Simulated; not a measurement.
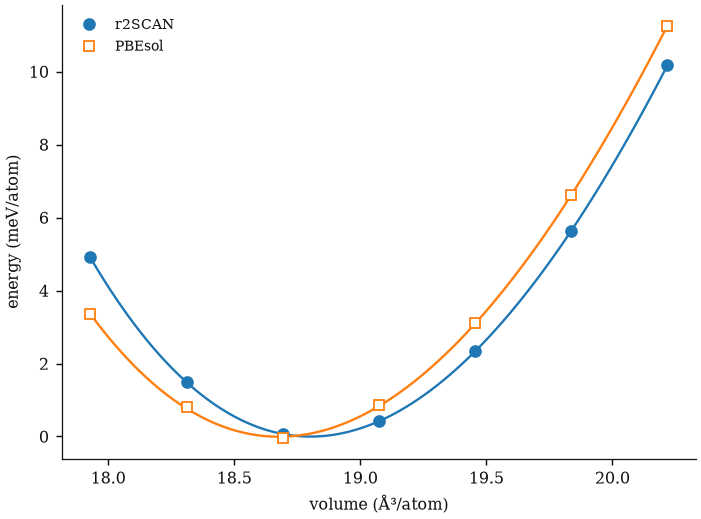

The picture above shows the energy against volume, with one curve for each functional, for KF (space group Fm-3m).

Method: plane-wave DFT, no spin polarisation; energies at scaled volumes of the given cell, shape and fractions fixed, counted from the fit's minimum, third-order Birch-Murnaghan fit. All runs: no spin polarisation.

k mesh 9×9×9; occupations Fermi–Dirac; smearing width 0.05 eV; potentials built-in PAW.

Settings that differ: r2SCAN: density cutoff 2000 eV, wave cutoff 500 eV; PBEsol: density cutoff 1680 eV, wave cutoff 420 eV.

**Order the curves by fitted equilibrium volume, smallest first.**

PBEsol 18.677, r2SCAN 18.802 Å³/atom.

**Order the curves by fitted bulk modulus, smallest first.**

PBEsol 33.2, r2SCAN 35.3 GPa.

The computed values:

r2SCAN:
| volume (Å³/atom) | energy (meV/atom) |
| --- | --- |
| 17.93 | 4.91 |
| 18.31 | 1.49 |
| 18.69 | 0.07 |
| 19.07 | 0.42 |
| 19.46 | 2.33 |
| 19.84 | 5.63 |
| 20.22 | 10.17 |

PBEsol:
| volume (Å³/atom) | energy (meV/atom) |
| --- | --- |
| 17.93 | 3.35 |
| 18.31 | 0.80 |
| 18.69 | −0.04 |
| 19.07 | 0.85 |
| 19.46 | 3.10 |
| 19.84 | 6.61 |
| 20.22 | 11.25 |

Wall-clock times with 2 atoms in the input: PBEsol single point (7 runs), 1.2 to 1.5 s each; r2SCAN single point (7 runs), 2.5 to 3.2 s each; PBEsol equation of state, 9.7 s; r2SCAN equation of state, 19 s. They ran on 2 threads of Arm Neoverse N1. The times give a sense of scale, and aren't a controlled comparison. The hosts were shared, and the program was a development build.
